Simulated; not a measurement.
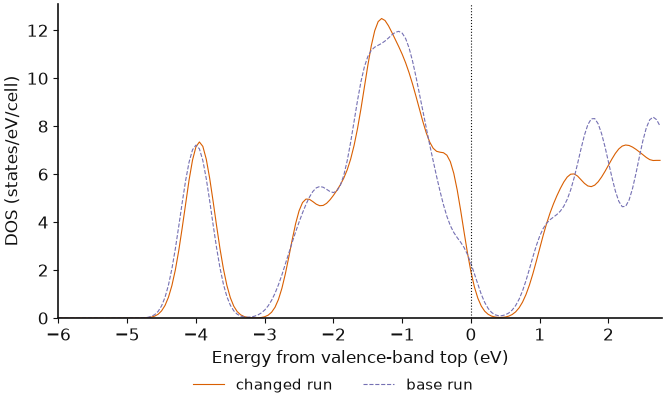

Densities of states of two runs on Ba2ZnAs2, space group Ibam (No. 72), 10 atoms in the cell, each from its own valence-band top, built from the levels of each run's k mesh with Gaussians 0.4 eV wide, which blur the band edges.

Input of the base run:

```
crystal:
  lattice:
    - [0.0, 0.0, 6.537532]
    - [6.695948, -3.437177, 3.268766]
    - [6.695948, 3.437177, -3.268766]
  atoms:
    - { symbol: Ba, position: [0.30525, 0.05533, 0.66583] }
    - { symbol: Ba, position: [0.69475, 0.94467, 0.33417] }
    - { symbol: Ba, position: [0.19475, 0.66583, 0.05533] }
    - { symbol: Ba, position: [0.80525, 0.33417, 0.94467] }
    - { symbol: As, position: [0.2974, 0.81087, 0.40567] }
    - { symbol: As, position: [0.7026, 0.18913, 0.59433] }
    - { symbol: As, position: [0.2026, 0.40567, 0.81087] }
    - { symbol: As, position: [0.7974, 0.59433, 0.18913] }
    - { symbol: Zn, position: [0.25, 0.5, 0.5] }
    - { symbol: Zn, position: [0.75, 0.5, 0.5] }
  symmetry: { tolerance: 0.0003 }
kpoints:
  mp_grid: { grid: [4, 4, 4], shift: [0, 0, 0] }
magnetization:
  spin_polarized: false
scf:
  occupations: { method: fermi_dirac, width: 0.0289 }
hamiltonian:
  pseudopotentials: { kind: paw }
  xc: pbe
basis:
  ecutwfc: 420
output:
  forces: true
  stress: true
  eigenvalues: true
  write_density: true
  write_potential: true
  elf: true
  volumetric_format: npy
```

Command:
```bash
dft run input.yaml --threads 1 --pin off --max-ram 2560MiB --backend cpu --events-out ev --progress --plain --runs-dir out
```

The second run changes kpoints.mp_grid.shift from [0, 0, 0] to [0.5, 0.5, 0.5].

Question: What does the change do to the electronic structure?

Answer: The base run has a gap of 0.65 eV on its mesh; the changed run has a gap of 0.88 eV on its mesh. The shifted mesh leaves out Γ and other symmetric points, so it misses a band edge and overstates the gap. The free energy falls by 1.6 meV an atom.

Time and hardware: of two timed runs behind this (inputs of 10 atoms), the shorter needed 29 s of wall time and the longer 36 s, on one thread of Arm Neoverse V1. The hosts were shared, so the times are rough. The program was a development build.
